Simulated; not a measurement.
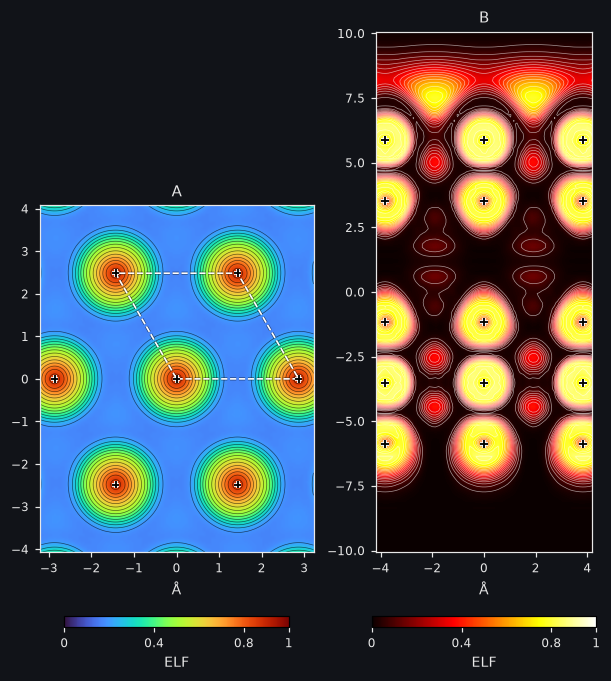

The ELF of 2 systems, each on a plane through atoms (crosses mark nuclei in the plane).

Computed with DFT PBEsol, scalar-relativistic, plane waves, PAW.

System 1: Ag, the (001) plane of the conventional cell. Space group P6₃/mmc.

System 2: CaF$_{2}$ (slab), the (010) plane of the calculation cell, a cut from vacuum to vacuum. Not relaxed (largest force component 1.8 eV/Å).

```yaml
crystal:
  lattice:
    - [3.83306, 0.00000, 0.00000]
    - [-1.91653, 3.31953, 0.00000]
    - [0.00000, 0.00000, 26.73630]
  atoms:
    - { symbol: F, position: [0.66667, 0.33333, 0.28052] }
    - { symbol: F, position: [0.00000, 0.00000, 0.33905] }
    - { symbol: Ca, position: [0.66667, 0.33333, 0.36831] }
    - { symbol: F, position: [0.33333, 0.66667, 0.39757] }
    - { symbol: F, position: [0.66667, 0.33333, 0.45610] }
    - { symbol: Ca, position: [0.33333, 0.66667, 0.48537] }
    - { symbol: F, position: [0.00000, 0.00000, 0.51463] }
    - { symbol: F, position: [0.33333, 0.66667, 0.57316] }
    - { symbol: Ca, position: [0.00000, 0.00000, 0.60243] }
    - { symbol: F, position: [0.66667, 0.33333, 0.63169] }
    - { symbol: F, position: [0.00000, 0.00000, 0.69022] }
    - { symbol: Ca, position: [0.66667, 0.33333, 0.71948] }
```

### Which map belongs to which system?

Panel A is system 1, Ag: the plane holds Ag. Ag–Ag (2.87 Å): the ELF is about 0.15 at the midpoint: no localised pair shows between them. Panel B is system 2, CaF$_{2}$: the plane holds F and Ca. Ca–F (2.35 Å): the ELF peaks at about 0.85 in the valence shell of F, 0.6 Å from its nucleus, and drops to about 0.05 between the two atoms: no localised pair shows between them.

Wall times: PBEsol cell relaxation (2 atoms), 25 s; PBEsol single point (12 atoms), 27 s. They ran on one thread of Intel Xeon 6975P-C (Granite Rapids). Launch command: `dft run input.yaml --threads 1 --pin off --max-ram 2560MiB --backend cpu --events-out ev --progress --plain --runs-dir out`. Each time covers all that its run computed. The hosts were shared, so the times are rough. The program was a development build.
